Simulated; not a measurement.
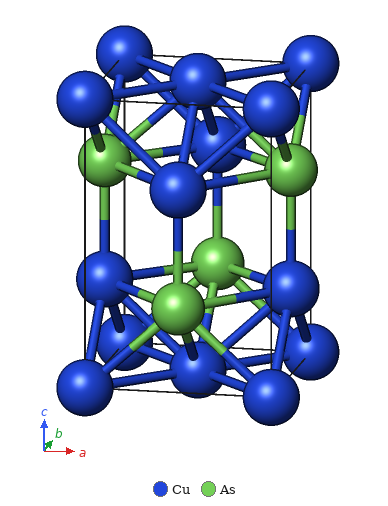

An orthographic ball-and-stick view of the structure, slightly off an axis. The edges of the conventional unit cell are marked. Cell: a = 3.75 Å, b = 3.75 Å, c = 5.85 Å, α = 90.00°, β = 90.00°, γ = 90.00°.

The starting point was a structure as deposited in the Crystallography Open Database. Earlier steps of the study, as a rule a relaxation of our own, may have changed the cell and positions, so they can lie some per cent off the listed ones. The program was used for an electronic-structure calculation on it.

Characterise what is shown.

The structure is one of Cu2As. It belongs to space group P4/nmm (No. 129) and has a primitive tetragonal lattice. There are 6 atoms in the cell: 4 Cu, 2 As. Each As atom has nine Cu at about 2.4 to 2.6 Å around it. Cu takes two kinds of site: 2a with eight Cu and four As in a cuboctahedral arrangement (about 2.6 Å to Cu, 2.5 Å to As); 2c with five As and four Cu (about 2.4 to 2.6 Å to As, 2.6 Å to Cu). The bonds build a three-dimensional framework.

Electronic-structure method: unnamed code, DFT PBEsol, scalar-relativistic, plane waves, PAW. Parameters: wavefunction cutoff 420 eV, a 10×10×6 k-point grid, Gaussian smearing of 0.1 eV, no spin polarisation.

Is it conducting or gapped at this level?

A metal: bands cross the Fermi level.

How charged are the atoms, by the Bader scheme?

Cu +0.10 to +0.16 e; As -0.27 e.

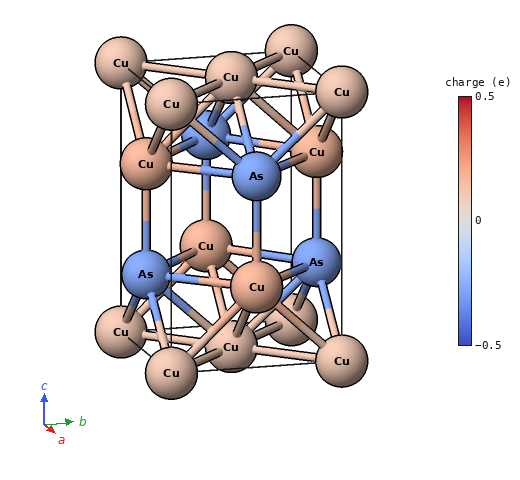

The atoms coloured by those charges. The run's cell of 6 atoms is drawn.

Does this geometry sit at a stationary point of the energy?

Yes. All forces vanish to within 0.01 eV/Å. The pressure is 0.0 GPa, close to zero.

Run time: a run of the PBEsol single point behind this (6 atoms in its input) took 2.7 min of wall time on one thread of Arm Neoverse V1, with a peak memory of 0.8 GiB. Launch command: `dft run input.yaml --threads 1 --pin off --max-ram 2560MiB --backend cpu --events-out ev --progress --plain --runs-dir out`. The host was shared, and the program was a development build.
